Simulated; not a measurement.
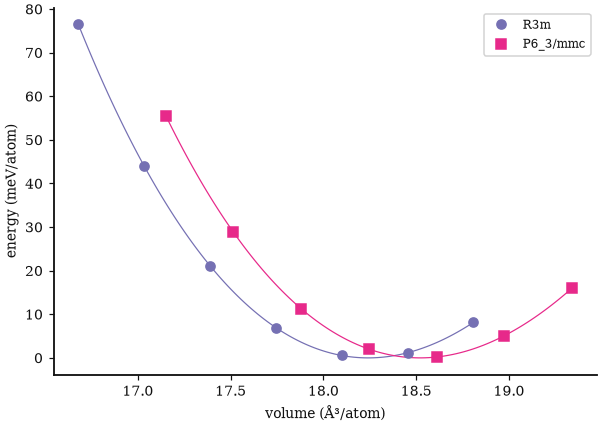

Caption: Energy against volume, with one curve for each structure, for WS₂. Each energy curve has its own zero, so the curves don't rank the structures.

Settings that differ: R3m: density cutoff 1680 eV, wave cutoff 420 eV, k mesh 10×10×10, potentials built-in PAW; P6_3/mmc: density cutoff 3800 eV, wave cutoff 760 eV, k mesh 10×10×3, potentials unnamed-code-PAW-earlier-set.

The fitted equilibrium volumes, smallest first, are R3m 18.241, P6_3/mmc 18.521 Å³/atom. The fitted bulk moduli, smallest first, are P6_3/mmc 153.0, R3m 156.2 GPa.

Method: plane-wave DFT, no spin polarisation; energies at scaled volumes of the given cell, shape and fractions fixed, counted from the fit's minimum, third-order Birch-Murnaghan fit. Level: PBE.

occupations Fermi–Dirac; smearing width 0.05 eV.

Keep in mind: shape and atomic fractions are frozen while scaling, which makes layered, chain and framework solids too stiff.

Time and hardware: of two timed runs behind this (PBE equation of state; inputs of 3 to 6 atoms), the shorter took 61 s of wall time and the longer 90 s, on 1 to 2 threads of Arm Neoverse V1 or Intel Xeon at 2.3 GHz. The hosts were shared, so the times are rough. The program was a development build.
